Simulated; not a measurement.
## Ti18O35: single-point calculation (part 1 of 2)

System: Ti18O35 (defect cell, 53 atoms in the cell).
Method: DFT PBE, scalar-relativistic, plane waves, PAW, spin-polarised.

The structure derives from an entry of the Crystallography Open Database.

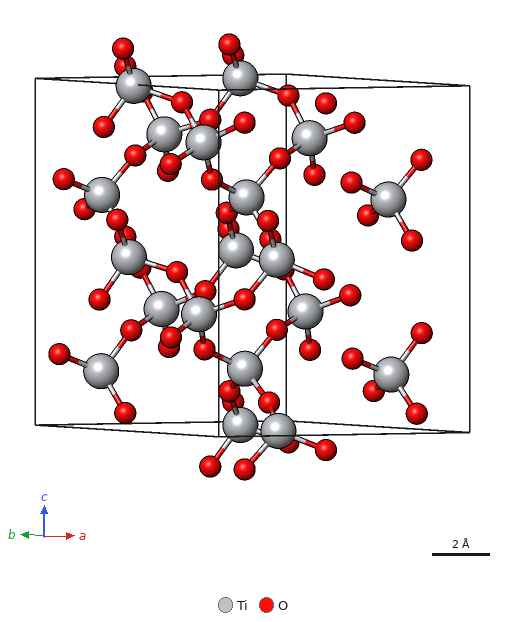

**Figure 1.** The structure as given in the input (ball-and-stick view of the cell of the calculation, seen at an oblique angle; bonded neighbours outside the cell are drawn too). An atom can appear more than once, as a periodic image. Near neighbours in the periodic cell (some may lie outside the picture): Ti has 3 O at 1.80 to 1.82 Å; Ti has 4 O at 1.80 to 1.84 Å; O has 2 Ti at 1.80 to 1.84 Å.

**Input**
```yaml
crystal:
  lattice:
    - [7.9365, 4.58214, 0.0]
    - [-7.9365, 4.58214, 0.0]
    - [0.0, 0.0, 12.266]
  atoms:
    - { symbol: Ti, position: [0.1500366564, 0.8462118676, 0.1587808295], spin: 0.2 }
    - { symbol: Ti, position: [0.1595494237, 0.8544369868, 0.6668663814] }
    - { symbol: Ti, position: [0.4720026704, 0.5031243611, 0.1735427522] }
    - { symbol: Ti, position: [0.4885824144, 0.5167179855, 0.6669366698] }
    - { symbol: Ti, position: [0.8204647014, 0.1816573131, 0.1632641469] }
    - { symbol: Ti, position: [0.8167641442, 0.1922557959, 0.6678168879] }
    - { symbol: Ti, position: [0.1435065479, 0.3041662855, 0.3414899102] }
    - { symbol: Ti, position: [0.1505253153, 0.2895667802, 0.8375796554] }
    - { symbol: Ti, position: [0.4868630022, 0.9771783175, 0.3295986863] }
    - { symbol: Ti, position: [0.4881030506, 0.9640880205, 0.8337848866] }
    - { symbol: Ti, position: [0.8276111525, 0.6587019805, 0.3288390904] }
    - { symbol: Ti, position: [0.8267891514, 0.6348615361, 0.8295977271] }
    - { symbol: Ti, position: [0.3407088644, 0.1412320848, 0.0078467806], spin: 0.2 }
    - { symbol: Ti, position: [0.3685900169, 0.1882433806, 0.4997536949] }
    - { symbol: Ti, position: [0.6993161774, 0.8383610361, -0.0029680324] }
    - { symbol: Ti, position: [0.6937097627, 0.8543765632, 0.5003786131] }
    - { symbol: Ti, position: [0.0373512096, 0.5153356728, -0.0056445712] }
    - { symbol: Ti, position: [0.0240451944, 0.523039263, 0.5000962978] }
    - { symbol: O, position: [0.2458968721, 0.0682114706, 0.6174347927] }
    - { symbol: O, position: [0.5549361345, 0.70109787, 0.1009009013] }
    - { symbol: O, position: [0.5644811458, 0.7281882061, 0.6146528617] }
    - { symbol: O, position: [0.9051177413, 0.3924423278, 0.1076245321] }
    - { symbol: O, position: [0.8894341058, 0.4025982357, 0.6138598856] }
    - { symbol: O, position: [0.2763119962, 0.8548456023, 0.2749034547] }
    - { symbol: O, position: [0.2774543669, 0.8345557708, 0.7799407719] }
    - { symbol: O, position: [0.6132142676, 0.5219639832, 0.2833447574] }
    - { symbol: O, position: [0.6151330334, 0.5078361311, 0.7783518276] }
    - { symbol: O, position: [0.9369319727, 0.1748819748, 0.2816410845] }
    - { symbol: O, position: [0.9402460696, 0.1811063017, 0.7811390329] }
    - { symbol: O, position: [0.498148951, 0.1086990804, 0.4441968364] }
    - { symbol: O, position: [0.4865238543, 0.0812607278, 0.9530011041] }
    - { symbol: O, position: [0.8305570189, 0.7814638876, 0.446583627] }
    - { symbol: O, position: [0.83064511, 0.7560912697, 0.9482039989] }
    - { symbol: O, position: [0.1451652315, 0.4262582518, 0.4588110853] }
    - { symbol: O, position: [0.1670911966, 0.4296320477, 0.9483084396] }
    - { symbol: O, position: [0.2328784731, 0.1778843111, 0.3876639088] }
    - { symbol: O, position: [0.2067516603, 0.1422143168, 0.8986861236], spin: 0.2 }
    - { symbol: O, position: [0.5642343871, 0.8446132109, 0.3844643468] }
    - { symbol: O, position: [0.5793196287, 0.838453027, 0.8788513762] }
    - { symbol: O, position: [0.9109796395, 0.5287309245, 0.3791426116] }
    - { symbol: O, position: [0.9089820225, 0.5026736629, 0.8776186254] }
    - { symbol: O, position: [0.2703201969, 0.4474096194, 0.2338195626] }
    - { symbol: O, position: [0.2787565244, 0.4182190218, 0.7241221459] }
    - { symbol: O, position: [0.6097419207, 0.1044050779, 0.214345521] }
    - { symbol: O, position: [0.6062273456, 0.1056874537, 0.7222942996] }
    - { symbol: O, position: [0.9437411736, 0.7923547524, 0.2123617452] }
    - { symbol: O, position: [0.9473529792, 0.7733323108, 0.7176594814] }
    - { symbol: O, position: [0.4468079871, 0.3369317086, 0.0819261822], spin: 0.2 }
    - { symbol: O, position: [0.4986392805, 0.400992202, 0.5494362118] }
    - { symbol: O, position: [0.8242990833, 0.0479706828, 0.0547941798] }
    - { symbol: O, position: [0.8189315275, 0.0666726288, 0.5534920945] }
    - { symbol: O, position: [0.1622855434, 0.7318477037, 0.0419299244], spin: 0.2 }
    - { symbol: O, position: [0.1637994488, 0.7337435962, 0.5506036008] }
magnetization:
  spin_polarized: true
basis:
  ecutwfc: 420
  fft_grid_basis: typed
kpoints:
  mp_grid: { grid: [3, 3, 1] }
hamiltonian:
  xc: pbe
  pseudopotentials: { kind: paw }
scf:
  occupations: { method: gaussian, width: 0.05 }
output:
  forces: true
  stress: false
  eigenvalues: true
  bader: true
  write_density: true
  volumetric_format: npy
  populations: true
```

Machine: 8 threads of Arm Neoverse V1, 24 GiB of memory available, shared host.

Run as:
```bash
dft run input.yaml --threads 8 --pin off --max-ram 16384MiB --backend cpu --events-out ev --progress --plain --runs-dir out
```

**Output**
```
Engine: dft, aarch64-unknown-linux-gnu
Pseudopotentials: kind: paw
Pseudopotential: Ti, paw, valence charge 12, recommended cutoff 420 eV (normal), Ti.paw
Pseudopotential: O, paw, valence charge 6, recommended cutoff 420 eV (normal), O.paw
Functional definition: PBE
  parameter kappa = 0.804
  parameter beta = 0.06672455060314922
  exchange = pbe_x(kappa = kappa, mu = beta*pi^2/3)
  correlation = pbe_c(beta = beta)
Crystal: 53 atoms, lattice volume = 892.134 Å³
Basis set: ecut = 420 eV, 17549 PW (Γ), exchange–correlation on 128×128×180 points (8 copies of the dense FFT grid, shifted against one another)
Bands: 267, of which v1, the nominal top of the filled ones, is band 213 counted from 1 (212 counted from 0)
Symmetry: 1 space group operations
Space group: P1 (ITA 1), of the structure as read, at distance tolerance 9.6e-5 Å
Magnetic group: BNS 1.1 (UNI 1), of the structure as read, at distance tolerance 9.6e-5 Å
k-points: 5 of 9 (time reversal used)
Non-local potential: Ti, projectors of the file, l = 0: 3, l = 1: 2, l = 2: 3, l = 3: 1
Non-local potential: O, projectors of the file, l = 0: 2, l = 1: 2, l = 2: 1
PAW form: soft (Blöchl's): semilocal exchange-correlation on the pseudo side does not see the compensation charge
PAW one-centre angular grid: Ti, 590 points (default); XC on 64 Gauss nodes
PAW one-centre angular grid: O, 110 points (default); XC on 64 Gauss nodes
Initial density: superposition of atomic densities (chi_scale 0.1, normalization cell, long waves kept (reshape's long-wave potential 0.29 eV rms))
Starting moments: Σ|m| = 1 μB on 5 of 53 sites
Initial wavefunctions: pseudopotential atomic-orbital guess
Functional: x = pbe(κ = 0.804, μ = 0.2195149727645171), c = pbe(β = 0.06672455060314922)
SCF iter   1: F=—  HF=-64927.526950 eV  |F-HF|=—  |Δ(HF+E_count)|=         —  Δρ=2.98e-2 (↑2.90e-2 ↓2.98e-2)  dr2=4.16e1  dr2_m=1.23e-1  M=0.000 μB ∫|m|=0.108 μB  β_m=0.30  ethr=3.10e-3  ⟨swp⟩=5.2  Hψ=9900  notcnv=0  defer=183
Mixer restart at iter 1: flushing history
preconditioner: auto → Resta (q_TF=auto, 2.412 Å⁻¹)  ε∞=5.6  [insulator: Δε(μ)=0.797 eV  Ē_g=9.704 eV  σ=0.050 eV  W_gap=1.00  n_scr=212 (ndim 8)  ℏωp=20.9 eV  f_vac=0.064  D(μ)=0.00/eV (n_scr^D=0)  ε∞_Penn≈5.6]
spin=Collinear: Resta preconditioning applied to the charge; magnetization (m = ρ↑ − ρ↓) channel mixes plain (no charge-response kernel on spin).
SCF iter   2: F=—  HF=-64922.936167 eV  |F-HF|=—  |Δ(HF+E_count)|=    4.59e0  Δρ=2.08e-2 (↑1.95e-2 ↓2.08e-2)  dr2=2.10e1  dr2_m=6.42e-2  M=0.000 μB ∫|m|=0.086 μB  β_m=0.59  ethr=3.10e-3  ⟨swp⟩=3.0  Hψ=3752  notcnv=0  defer=496
SCF iter   3: F=—  HF=-64923.746064 eV  |F-HF|=—  |Δ(HF+E_count)|=   8.10e-1  Δρ=9.06e-3 (↑9.06e-3 ↓8.74e-3)  dr2=3.50e0  dr2_m=1.97e-3  M=0.000 μB ∫|m|=0.034 μB  β_m=0.60  ethr=3.10e-3  ⟨swp⟩=3.0  Hψ=4144  notcnv=0  defer=496
SCF iter   4: F=—  HF=-64923.388381 eV  |F-HF|=—  |Δ(HF+E_count)|=   3.58e-1  Δρ=4.85e-3 (↑4.85e-3 ↓4.82e-3)  dr2=8.49e-1  dr2_m=5.11e-5  M=0.000 μB ∫|m|=0.011 μB  β_m=0.61  ethr=8.23e-4  ⟨swp⟩=3.0  Hψ=4055  notcnv=0  defer=474
SCF iter   5: F=—  HF=-64923.498454 eV  |F-HF|=—  |Δ(HF+E_count)|=   1.10e-1  Δρ=2.33e-3 (↑2.33e-3 ↓2.32e-3)  dr2=2.39e-1  dr2_m=2.63e-5  M=0.000 μB ∫|m|=0.004 μB  β_m=0.61  ethr=1.99e-4  ⟨swp⟩=2.0  Hψ=3796  notcnv=0  defer=474
SCF iter   6: F=—  HF=-64923.569039 eV  |F-HF|=—  |Δ(HF+E_count)|=   7.06e-2  Δρ=9.48e-4 (↑9.38e-4 ↓9.48e-4)  dr2=3.78e-2  dr2_m=2.07e-5  M=0.000 μB ∫|m|=0.002 μB  β_m=0.68  ethr=5.61e-5  ⟨swp⟩=2.0  Hψ=3796  notcnv=0  defer=474
SCF iter   7: F=—  HF=-64923.614833 eV  |F-HF|=—  |Δ(HF+E_count)|=   4.58e-2  Δρ=5.81e-4 (↑5.76e-4 ↓5.81e-4)  dr2=1.26e-2  dr2_m=3.10e-6  M=0.000 μB ∫|m|=0.001 μB  β_m=0.65  ethr=8.88e-6  ⟨swp⟩=2.0  Hψ=3826  notcnv=0  defer=474
SCF iter   8: F=—  HF=-64923.624657 eV  |F-HF|=—  |Δ(HF+E_count)|=   9.82e-3  Δρ=2.20e-4 (↑2.20e-4 ↓2.18e-4)  dr2=1.95e-3  dr2_m=3.67e-7  M=0.000 μB ∫|m|=0.001 μB  β_m=0.71  ethr=2.96e-6  ⟨swp⟩=2.0  Hψ=3754  notcnv=0  defer=474
SCF iter   9: F=—  HF=-64923.626896 eV  |F-HF|=—  |Δ(HF+E_count)|=   2.24e-3  Δρ=1.46e-4 (↑1.46e-4 ↓1.45e-4)  dr2=6.93e-4  dr2_m=3.81e-8  M=0.000 μB ∫|m|=0.000 μB  β_m=0.64  ethr=4.58e-7  ⟨swp⟩=2.0  Hψ=3730  notcnv=0  defer=474
SCF iter  10: F=—  HF=-64923.627213 eV  |F-HF|=—  |Δ(HF+E_count)|=   3.17e-4  Δρ=4.87e-5 (↑4.87e-5 ↓4.87e-5)  dr2=1.12e-4  dr2_m=1.61e-8  M=0.000 μB ∫|m|=0.000 μB  β_m=0.68  ethr=1.63e-7  ⟨swp⟩=2.0  Hψ=3730  notcnv=0  defer=474
SCF iter  11: F=—  HF=-64923.627352 eV  |F-HF|=—  |Δ(HF+E_count)|=   1.39e-4  Δρ=2.37e-5 (↑2.37e-5 ↓2.36e-5)  dr2=2.61e-5  dr2_m=1.62e-9  M=0.000 μB ∫|m|=0.000 μB  β_m=0.73  ethr=2.63e-8  ⟨swp⟩=2.0  Hψ=3730  notcnv=0  defer=474
SCF iter  12: F=—  HF=-64923.627376 eV  |F-HF|=—  |Δ(HF+E_count)|=   2.40e-5  Δρ=1.38e-5 (↑1.38e-5 ↓1.37e-5)  dr2=8.78e-6  dr2_m=1.30e-10  M=0.000 μB ∫|m|=0.000 μB  β_m=0.75  ethr=6.12e-9  ⟨swp⟩=2.0  Hψ=3740  notcnv=0  defer=474
SCF iter  13: F=—  HF=-64923.627381 eV  |F-HF|=—  |Δ(HF+E_count)|=   5.29e-6  Δρ=8.46e-6 (↑8.46e-6 ↓8.46e-6)  dr2=3.06e-6  dr2_m=2.09e-11  M=0.000 μB ∫|m|=0.000 μB  β_m=0.67  ethr=2.06e-9  ⟨swp⟩=2.0  Hψ=3750  notcnv=0  defer=474
SCF iter  14: F=—  HF=-64923.627382 eV  |F-HF|=—  |Δ(HF+E_count)|=   5.17e-7  Δρ=2.93e-6 (↑2.93e-6 ↓2.92e-6)  dr2=4.30e-7  dr2_m=1.72e-11  M=0.000 μB ∫|m|=0.000 μB  β_m=0.75  ethr=7.17e-10  ⟨swp⟩=2.0  Hψ=3730  notcnv=0  defer=474
SCF iter  15: F=—  HF=-64923.627382 eV  |F-HF|=—  |Δ(HF+E_count)|=   3.84e-7  Δρ=1.91e-6 (↑1.91e-6 ↓1.91e-6)  dr2=1.57e-7  dr2_m=2.28e-12  M=0.000 μB ∫|m|=0.000 μB  β_m=0.75  ethr=1.01e-10  ⟨swp⟩=2.0  Hψ=4140  notcnv=0  defer=474
SCF iter  16: F=-64923.627382 eV  HF=-64923.627382 eV  |F-HF|=3.81e-9  |Δ(HF+E_count)|=   5.77e-8  Δρ=1.13e-6 (↑1.13e-6 ↓1.13e-6)  dr2=5.30e-8  dr2_m=7.58e-13  M=0.000 μB ∫|m|=0.000 μB  ethr=2.35e-11  ⟨swp⟩=11.4  Hψ=12750  notcnv=0
SCF 1 converged in 16 iterations: F = -64923.627382 eV  dr2 = 5.30e-8
  greatest PAW one-centre occupation: 0.999 electrons in one spin orbital (limit 2), on the Ti atom at site 2 (counted from 0), in its partial waves of l = 0
```

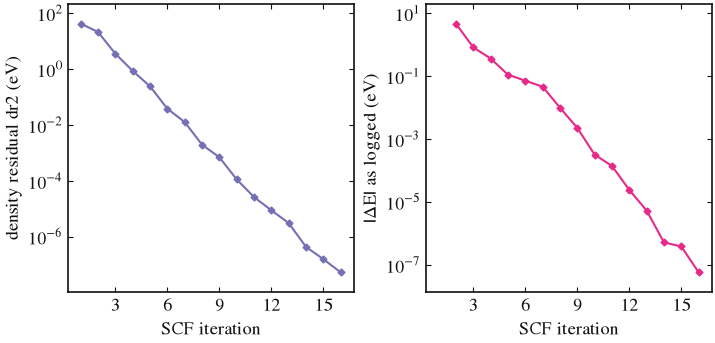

**Figure 2.** Convergence of the self-consistent field: density residual dr2 and size of the energy change against the SCF iteration. The residual falls at every step.

```
WARN: the starting moments were not kept: the SCF closed with an absolute magnetisation of 2.9e-6 μB, where they sum to 1 μB in size (5 sites). That is at most 0.1 of that sum. Measured as dr2_m measures the in/out step, that magnetisation stands 6.7e-13 eV from none, at or under the dr2_threshold of 1.0e-7 eV: it is no larger than a step whose dr2_m would equal this threshold. The system may hold no moment; this SCF shows only that its start led to no more than that. To try another start: raise the starting moments (crystal.atoms[].spin, magnetization.per_species, magnetization.initial_magnetization, or on a non-collinear deck that types none of these the spinor_matrix: blocks that start its atoms; where the total moment is fixed, keep their sum and leave initial_magnetization as it is; typed ones take the place of any that the run laid by itself, positive ones on a crystal's lanthanoids without a Hubbard term where scf.initial_density.shell_occupations: [] is typed) or, if the notice of its spin-set hold's release reads "site moments contracting" or "site moments show no strong build", lengthen the hold (scf.mixing.spin_hold: { on: { confirm: 4 } }). Each may lead to a state that holds a moment. A second SCF, from the converged charge density, with the starting moments and any scf.initial_density.shell_occupations laid on it anew, would have followed, and was not run: the deck does not ask for one (magnetization.retry_lost_moments is false, the default). To let it run, set magnetization.retry_lost_moments: true and run the deck again, where that key's refused combinations let it; where memory then withholds it, that run's warning says so.
SCF converged after 16 iterations
Magnetization: 0.0000 μB (213.0000 up, 213.0000 down)
Absolute magnetization: 0.0000 μB (∫|ρ↑−ρ↓|, with the PAW one-centre terms)
Spin contamination: 0.0000 ħ² per cell (⟨S²⟩ above its minimum at these occupations)
Per-site moments (μB) at R_I (Å): [(-1.0949904804049242e-7, 0.747372658306261), (-1.0168769978877689e-9, 0.7467058638697561), (-3.585093799093429e-8, 0.7470420685014303), (3.2189838111439e-9, 0.7457740660456135), (4.40614378833485e-9, 0.7443158084831878), (8.486285975752398e-10, 0.745687451685166), (2.672066603077935e-9, 0.7469256228301567), (-2.474356175303913e-8, 0.7454013788655732), (-8.280611936002262e-9, 0.7455757487137803), (3.830908667216832e-9, 0.7471116929777667), (1.3810400845217772e-8, 0.7470685415273102), (1.3416767073459013e-9, 0.7441720687697195), (6.101536034784161e-8, 0.7429251389833682), (-1.5056041963890626e-11, 0.7458629708776767), (-5.459967289421112e-10, 0.7474147666330141), (-2.477965279019497e-9, 0.7485084869062674), (-3.224089102527588e-8, 0.7474538528628292), (1.695218161122946e-10, 0.7447435428528436), (3.1550982600418716e-10, 0.7472501039511605), (7.4031509525193964e-9, 0.7475577394952622), (-1.839009667350823e-9, 0.7496668266419684), (6.493442538622417e-9, 0.7493973635421314), (-1.1245069487361362e-9, 0.7508838498801539), (-2.5039556911584367e-8, 0.7455757487137803), (-3.3753952219221597e-10, 0.7471116929777667), (9.09984161267226e-9, 0.7470685415273102), (-5.231559325390152e-9, 0.7441720687697195), (-3.412770621083014e-9, 0.7474748967463013), (7.4110905938673955e-9, 0.7454013788655732), (2.2327092792305793e-9, 0.7460445422474119), (-4.4618875600100616e-8, 0.7464672691399512), (-1.0878322051596208e-10, 0.7485084869062674), (-8.032673701851933e-9, 0.7474147666330141), (-3.1654346473397645e-9, 0.7447435428528436), (1.037028073624417e-8, 0.7474538528628292), (-4.187942964768786e-9, 0.7469256228301567), (1.50674526239083e-7, 0.7505926866383891), (1.6213287376149285e-9, 0.7485435670756505), (-5.848184911190622e-10, 0.7484836768366373), (-2.2158122417247854e-9, 0.7485640476147774), (7.828745780588369e-9, 0.7486963284589431), (3.656696216571234e-9, 0.7470420685014303), (5.376671065718078e-9, 0.7457740660456135), (1.1580670337174554e-8, 0.7443158084831878), (5.2326470703442425e-11, 0.745687451685166), (1.2924960306829434e-8, 0.7512281869511789), (-2.3977604765686193e-9, 0.7467058638697561), (1.2593484265390886e-7, 0.7429251389833682), (-1.553928008782949e-9, 0.7458629708776767), (-5.527291871773713e-9, 0.7497563269554962), (-4.143594697253012e-10, 0.7486436794827717), (1.4569004223538775e-7, 0.7474129504381992), (-3.6182275702032947e-10, 0.7470282487762707)]
Free energy (F): -64923.627382 eV
Harris-Foulkes:  -64923.627382 eV  (|F-HF|=3.81e-9)
Internal energy: -64923.627382 eV  (E = F + TS)
E sigma→0 (E₀):  -64923.627382 eV
Fermi energy:    5.418713 eV
--- Per-component energies (eV) ---
  E_band       = -5862.804396
  E_kinetic    = 11031.905116
  E_local      = -42626.208808  (includes V_loc(G=0)·N_el)
  E_nonlocal   = 1749.044879
  E_hartree    = 16874.671481
  E_xc         = -4337.584609
  E_vxc        = -5487.195617  (∫ρ·V_xc dr)
  E_paw        = -24359.943412  (= ΣΔE_a)
  E_vpaw       = -4279.784433  (= ΣTr[D̂ρ^β])
  E_aug_tail   = 0.086562  (compensation charges beyond the density's cutoff)
  E_ewald      = -23255.598590
  E_smearing   = -0.000000  (= −TS)
  E_closure    = -0.000000  (closes the sum)
  Σ components = -64923.627382   (vs F -64923.627382, Δ=0.00e0)
--- Forces (eV/Å), atoms counted from 1 ---
  atom   1  Ti    -0.01179505    -0.00146660     0.01742269
  atom   2  Ti    -0.00718013    -0.01433196     0.02566581
  atom   3  Ti    -0.01732068     0.02530074    -0.02154130
  atom   4  Ti     0.02303838     0.00330193     0.02438148
  atom   5  Ti     0.00505365    -0.01048317    -0.02634588
  atom   6  Ti    -0.01226154     0.00533394     0.01602457
  atom   7  Ti    -0.00402370     0.00787758    -0.04164305
  atom   8  Ti    -0.01018311     0.01194030     0.00836367
  atom   9  Ti    -0.01075566    -0.00671663    -0.03178255
  atom  10  Ti     0.02347659    -0.00483318     0.01911129
  atom  11  Ti    -0.02239260    -0.02966707    -0.04002019
  atom  12  Ti     0.00456034    -0.01252731     0.01468919
  atom  13  Ti     0.00549585     0.03965736     0.00194075
  atom  14  Ti    -0.00908272     0.01149660    -0.00848850
  atom  15  Ti     0.00448971    -0.01033297     0.04253749
  atom  16  Ti     0.00278912    -0.00682093     0.00396606
  atom  17  Ti    -0.01066744    -0.00233961     0.00036944
  atom  18  Ti     0.01156801    -0.00244733    -0.01134092
  atom  19  O     -0.00273016    -0.00029162     0.00149493
  atom  20  O     -0.00089823     0.00838012    -0.00880443
  atom  21  O     -0.01138958     0.02259130    -0.02466169
  atom  22  O      0.00085929     0.00275829     0.00081471
  atom  23  O     -0.00152350    -0.00467170    -0.00063163
  atom  24  O      0.00023226     0.00904999     0.01925412
  atom  25  O     -0.00420311    -0.00449556    -0.00740681
  atom  26  O      0.02051436     0.02779513     0.03363254
  atom  27  O     -0.00517301    -0.01220509    -0.01138266
  atom  28  O      0.00555524     0.01616638     0.01234885
  atom  29  O     -0.00025499    -0.00426785    -0.00311526
  atom  30  O     -0.00597189     0.00306011     0.00938105
  atom  31  O     -0.00829174     0.00297496    -0.00082868
  atom  32  O     -0.02386495     0.00430034     0.02518585
  atom  33  O      0.01348874     0.00493154    -0.00944812
  atom  34  O     -0.01407752     0.00797759     0.02122998
  atom  35  O      0.02134127    -0.01070782    -0.01735434
  atom  36  O      0.01077681     0.00267276     0.01043114
  atom  37  O     -0.00720212    -0.00307441    -0.02153194
  atom  38  O      0.01510103     0.00315057     0.01494837
  atom  39  O     -0.03239124    -0.00183201    -0.02693879
  atom  40  O      0.02057543    -0.00076416     0.01530853
  atom  41  O      0.00610549     0.00680864     0.00285553
  atom  42  O     -0.01341115    -0.03267043     0.04108062
  atom  43  O      0.00062280    -0.01524875     0.01189358
  atom  44  O      0.00044097    -0.01308784     0.01845207
  atom  45  O      0.00101901     0.01100503    -0.01323892
  atom  46  O      0.02480317    -0.00262702    -0.00615103
  atom  47  O      0.00387832     0.03239622    -0.02948462
  atom  48  O      0.02341834    -0.03767371    -0.01976574
  atom  49  O      0.00467926    -0.00405443    -0.00918496
  atom  50  O     -0.00580869     0.00749170     0.00330782
  atom  51  O      0.00300875    -0.00583422    -0.01123724
  atom  52  O     -0.00816568    -0.02163430    -0.00957700
  atom  53  O      0.00407117    -0.00125535    -0.00416358
```

The run behind this (53 atoms in its input) took 3.6 min of wall time on 8 threads of Arm Neoverse V1. The machine was shared, and the program was a development build.
